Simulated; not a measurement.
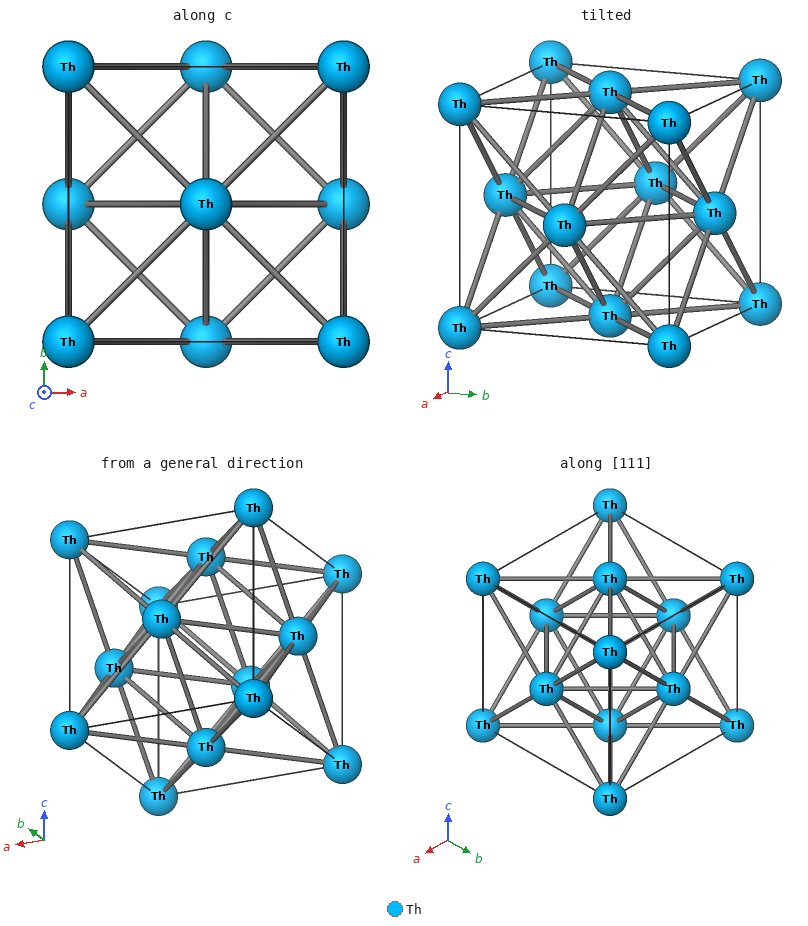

The structure above is drawn in ball-and-stick style and viewed along the c axis, slightly off an axis, from a general direction and along [111]. Thin lines show the conventional unit cell, with boundary atoms drawn in all their periodic places.

The box has a = 5.126 Å, b = 5.126 Å, c = 5.126 Å, α = 90.00°, β = 90.00°, γ = 90.00°.

Sticks mark Th–Th up to 4.06 Å (cut-off distances).

### How many atoms belong to the cell?

4 (thorium), counting shared atoms by their share.

### What lattice type does the structure have?

Face-centred cubic.

### Determine the space group.

Fm-3m (No. 225), with Th on 4a.

### Name the structure type.

Face-centred cubic (Cu type).

### Describe the connectivity.

The bonds build a three-dimensional framework.

Origin of the cell: a structure as deposited in the Crystallography Open Database. The cell was then strained or its atoms displaced on purpose. A calculation with the program used it as input.

The run behind this took 2.9 s on one thread (processor not recorded). The program was a development build.
